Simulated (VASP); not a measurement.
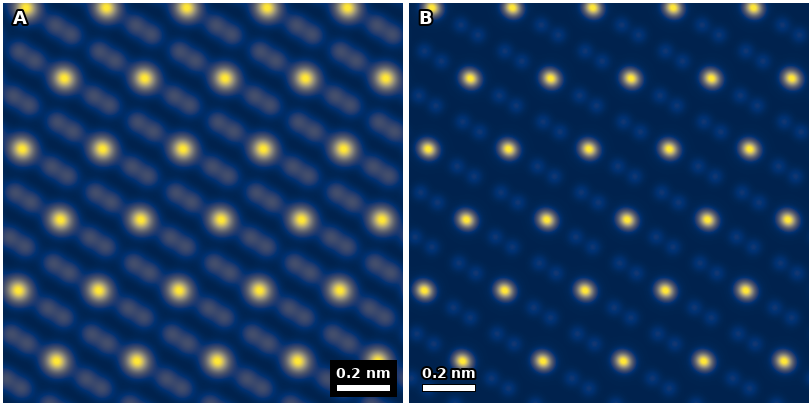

Two simulated images of the same area of MoS₂ (P-3m1, No. 164) along [121], with a probe of 0.50 Å. One is incoherent Z contrast (Z^1.7 per atom), the other the projected potential of neutral atoms blurred by the probe (iDPC-like, thin sample). Brightness is counted from the darkest point of the image. Atomic positions: a cell listed in the Materials Project, as set up for an electronic-structure calculation.

> Which panel is which, and how can one tell?

B is the Z-contrast image and A the potential image. The columns of 1 S per repeat reach about 11 % of the brightest peak (2 Mo) in B but about 24 % in A, mainly since the potential grows much more slowly with atomic number.

Time and hardware: the PBE single point behind this (6 atoms in its input) needed 2.7 min on one MPI rank of Intel Xeon Platinum 8488C (Sapphire Rapids). The command was `mpirun -np 1 vasp_std > vasp.out`. The host was shared, so the time is rough.
